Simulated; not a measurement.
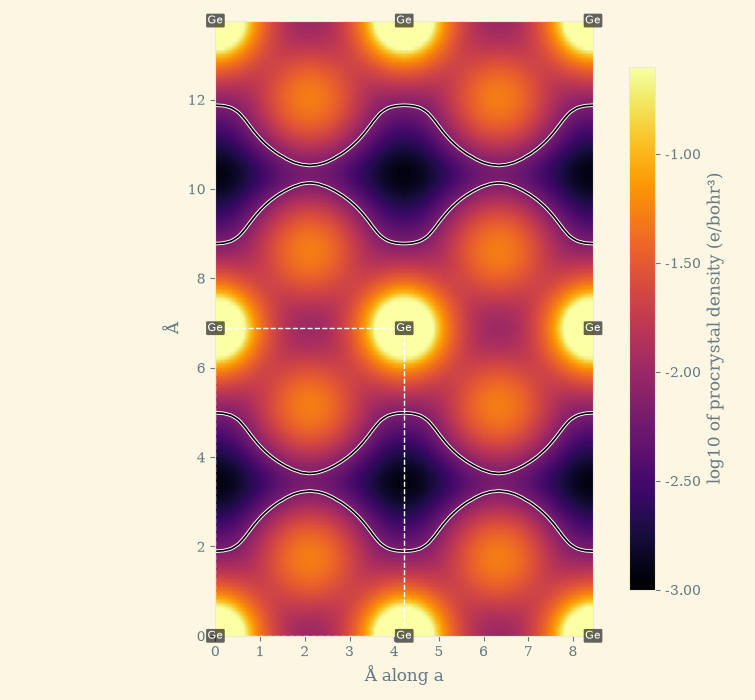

Procrystal electron density of GeI₂ (P-3m1), computed on the section y = 0.000 (parallel to a and c; the dashed line is one cell). It is the sum of the densities of spherically averaged neutral Hartree-Fock atoms, not a self-consistent density. The black line is the 0.007 e/bohr³ contour that bounds the voids. From Rb on the atoms have core potentials, so only their outer electrons count. The usual level for crystal voids is 0.002 e/bohr³; a higher level takes in more of the interstitial space.

Origin of the cell: a calculation's input that goes back to an entry of the Crystallography Open Database (an earlier step may have relaxed or displaced it).

```yaml
crystal:
  lattice:
    - [4.22443, 0.00000, 0.00000]
    - [-2.11221, 3.65846, 0.00000]
    - [0.00000, 0.00000, 6.88331]
  atoms:
    - { symbol: Ge, position: [0.00000, 0.00000, 0.00000] }
    - { symbol: I, position: [0.33333, 0.66667, 0.25372] }
    - { symbol: I, position: [0.66667, 0.33333, 0.74628] }
```

Q: What share of the cell is void by this measure?

A: The voids take about 24 % of the cell (26 Å³ of 106.4 Å³) and are bounded by about 58 Å² of surface per cell.

Q: What shape does the empty space take in three dimensions?

A: Where they connect, they form a two-dimensional network in layers parallel to (001).

Q: How low does the density fall, and where?

A: To about 0.0012 e/bohr³ near 0.00, 0.00, 0.50 (fractional), 3.0 Å from the nearest nucleus.

Q: At what density do the voids first join through the crystal?

A: At about 0.0032 e/bohr³, as a two-dimensional network in layers parallel to (001).

The PBEsol single point behind this (3 atoms in its input) took 1.9 s of wall time on 4 threads of Arm Neoverse V1, with a peak memory of 0.43 GiB. Launch command: `dft run input.yaml --threads 4 --pin off --max-ram 3686MiB --backend cpu --events-out ev --progress --plain --runs-dir out`. The host was shared with other jobs. The program was a development build.
